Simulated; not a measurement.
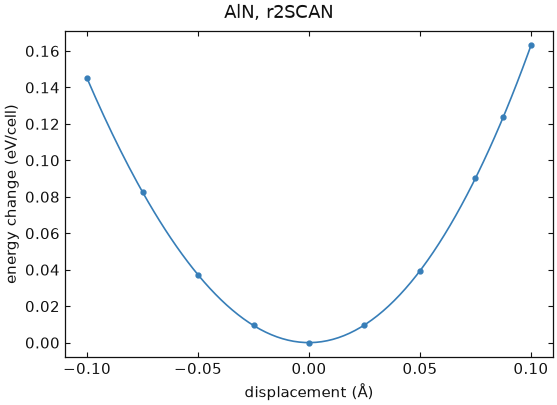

Computed with an electronic-structure code: all atoms of one element of a crystal moved along a line, all else fixed, by plane-wave density functional theory with PAW datasets, free energies less that of the undisturbed cell; scalar-relativistic. Level: r2SCAN, no spin polarisation.

```json
{"setting": "wave cutoff", "value": "500 eV"}
{"setting": "k mesh", "value": "12×12×6"}
{"setting": "occupations", "value": "Gaussian"}
{"setting": "smearing width", "value": "0.05 eV"}
{"setting": "k shift", "value": "(0, 0, 0) (mesh steps)"}
{"setting": "start", "value": "relaxed"}
{"setting": "moved element", "value": "Al"}
{"setting": "direction", "value": "(-0.8227, -0.475, -0.3122) (Cartesian unit vector)"}
```

The given structure:
```yaml
crystal:
  lattice:
    - [3.10667, 0.00000, 0.00000]
    - [-1.55333, 2.69045, 0.00000]
    - [0.00000, 0.00000, 4.97840]
  atoms:
    - { symbol: Al, position: [0.33333, 0.66667, 0.00169] }
    - { symbol: Al, position: [0.66667, 0.33333, 0.50169] }
    - { symbol: N, position: [0.33333, 0.66667, 0.38331] }
    - { symbol: N, position: [0.66667, 0.33333, 0.88331] }
```

Energy change against displacement for AlN, space group P6_3mc (No. 186).

The energy rises on both sides of the starting structure, which is therefore the lowest of these points. The energy change is 0.1450 eV/cell at displacement −0.1000 Å and 0.1630 eV/cell at 0.1000 Å; the lowest computed point is at displacement 0.0000 Å (0.0000 eV/cell), in a single well. The harmonic force constant k (E = k x²/2 near the start) is 30.6 eV/Å².

Timing: 10 of the runs behind this (r2SCAN single point; inputs of 4 atoms) took 6.3 to 27 s of wall time each (median 21 s), on 1 to 2 threads of Arm Neoverse V2 or Intel Xeon Platinum 8375C (Ice Lake). Launch command of the longest: `dft run input.yaml --threads 1 --pin off --max-ram 2560MiB --backend cpu --events-out ev --progress --plain --runs-dir out`. The hosts were shared, so the times are rough. The program was a development build.
